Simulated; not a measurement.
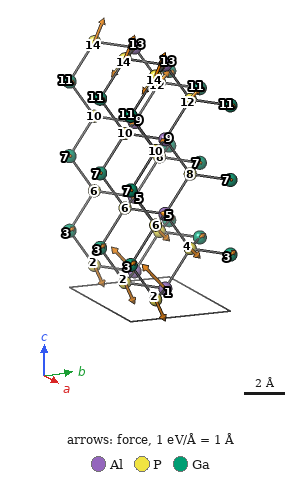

Starting geometry of a slab of composition Al4Ga3P7 (cut from the P-4m2 phase) with the computed forces as orange arrows. Style: ball-and-stick. Shown: the 2 × 1 repeat of the cell, outlined in the plane, without the vacuum, slightly off an axis.

Case: (1 0 0) slab, atoms relaxed. The slab is the (1 0 0) face of AlGaP2.

Method: DFT PBEsol, scalar-relativistic, plane waves, PAW.

Input file:
```yaml
crystal:
  lattice:
    - [3.8590823657, 0.0, 0.0]
    - [0.0, 5.4523479547, 0.0]
    - [0.0, 0.0, 26.5772470971]
  atoms:
    - { symbol: Al, position: [0.5, 0.5, 0.2821962701] }
    - { symbol: P, position: [0.0, 0.2496783482, 0.2821962701] }
    - { symbol: Ga, position: [0.0, 0.0, 0.3547975134] }
    - { symbol: P, position: [0.5, 0.7503216518, 0.3547975134] }
    - { symbol: Al, position: [0.5, 0.5, 0.4273987567] }
    - { symbol: P, position: [0.0, 0.2496783482, 0.4273987567] }
    - { symbol: Ga, position: [0.0, 0.0, 0.5] }
    - { symbol: P, position: [0.5, 0.7503216518, 0.5] }
    - { symbol: Al, position: [0.5, 0.5, 0.5726012433] }
    - { symbol: P, position: [0.0, 0.2496783482, 0.5726012433] }
    - { symbol: Ga, position: [0.0, 0.0, 0.6452024866] }
    - { symbol: P, position: [0.5, 0.7503216518, 0.6452024866] }
    - { symbol: Al, position: [0.5, 0.5, 0.7178037299] }
    - { symbol: P, position: [0.0, 0.2496783482, 0.7178037299] }
basis:
  ecutwfc: 420
kpoints:
  mp_grid: { grid: [7, 5, 1] }
hamiltonian:
  xc: pbesol
scf:
  occupations: { method: gaussian, width: 0.05 }
output:
  forces: true
  eigenvalues: true
  write_density: true
  write_potential: true
  elf: true
  volumetric_format: npy
relax:
  adjacent_minimum: "off"
  f_tol: 0.02
  max_steps: 60
efield:
  axis: 3
  dipole_correction: true
  ramp_width: 0.04
```

Run as
```bash
dft run input.yaml --threads 1 --pin off --max-ram 2560MiB --backend cpu --events-out ev --progress --plain --runs-dir out
```

Question: What follows when this structure is relaxed?

Answer: It isn't relaxed: the largest force vector, on Al atoms, is 1.92 eV/Å. The final displacements follow the starting forces only in part (cosine between the two patterns 0.82). After 5 accepted moves (6 points after the start) the energy has fallen by 1.313 eV per cell of the calculation. Largest force component: 1.4 eV/Å at the start, 0.011 eV/Å at the end. 1 step only repeated the SCF at the same geometry. The largest moves relative to the layer's centre, 0.54 Å, are those of Al1 and Al13. Al1 goes at 37° to the normal (+c side). Largest moves by element: Al 0.54 Å, P 0.22 Å, Ga 0.12 Å. The lattice vectors keep their values. Near-neighbour distances that change, for instance: Al13–P14 2.363 → 2.320 Å, Al1–P4 2.363 → 2.332 Å, Ga3–P6 2.361 → 2.391 Å, Al9–P12 2.363 → 2.378 Å. Bond angles that change, for instance: Al1–P2–Ga3 109.4° → 90.3°, Al1–P4–Al5 109.5° → 94.7°, P2–Al1–P4 109.5° → 123.1°. Cost: 6.2 min on 1 thread of Intel(R) Xeon(R) Processor @ 2.70GHz, with other jobs on the host, peak memory 0.8 GiB.
